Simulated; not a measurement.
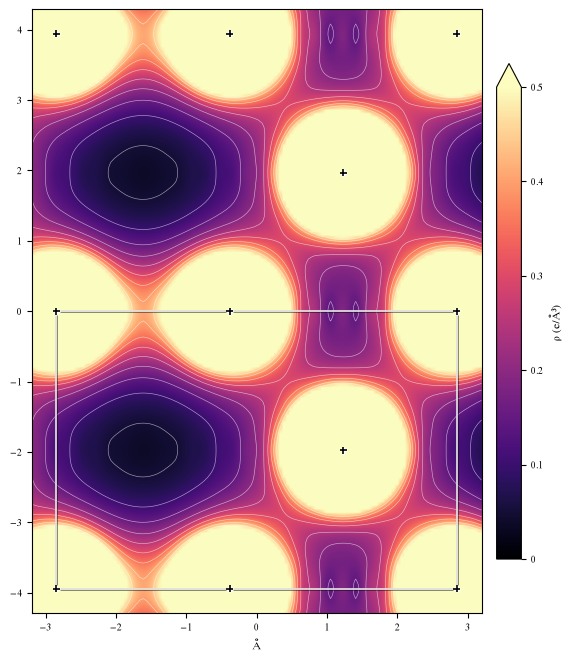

The valence electron density on a plane through atoms (crosses mark nuclei in the plane).

The calculation used an electronic-structure code, DFT r2SCAN, scalar-relativistic, plane waves, PAW.

Candidates:
A. BaAu$_{2}$, a = 4.84 Å, b = 4.84 Å, c = 4.20 Å, α = 90.00°, β = 90.00°, γ = 120.00°. Space group P6/mmm.
B. CsAu, a = 4.31 Å, b = 4.31 Å, c = 4.15 Å, α = 90.00°, β = 90.00°, γ = 90.00°. Space group P4/mmm; changed on purpose from its base cell (uniaxial strain along c, a, b and atoms relaxed: -3.0 %).
C. Ga$_{2}$Cu, a = 2.79 Å, b = 2.79 Å, c = 5.69 Å, α = 90.00°, β = 90.00°, γ = 90.00°. Space group P4/mmm; computed pressure about 3 GPa in this cell; computed without spin polarisation.

Q: Which system is this?

A: Candidate C: Ga$_{2}$Cu on the (110) plane of the conventional cell, which holds Ga and Cu. Ga–Ga (2.46 Å): the density is about 0.41 e/Å³ at the midpoint. Ga–Cu (2.55 Å): the density is about 0.3 e/Å³ at the midpoint.

Timing: 3 timed runs behind this (inputs of 2 to 3 atoms) took 30 s to 3.1 min of wall time each, on one thread of Arm Neoverse V2. The hosts were shared with other jobs. The program was a development build.
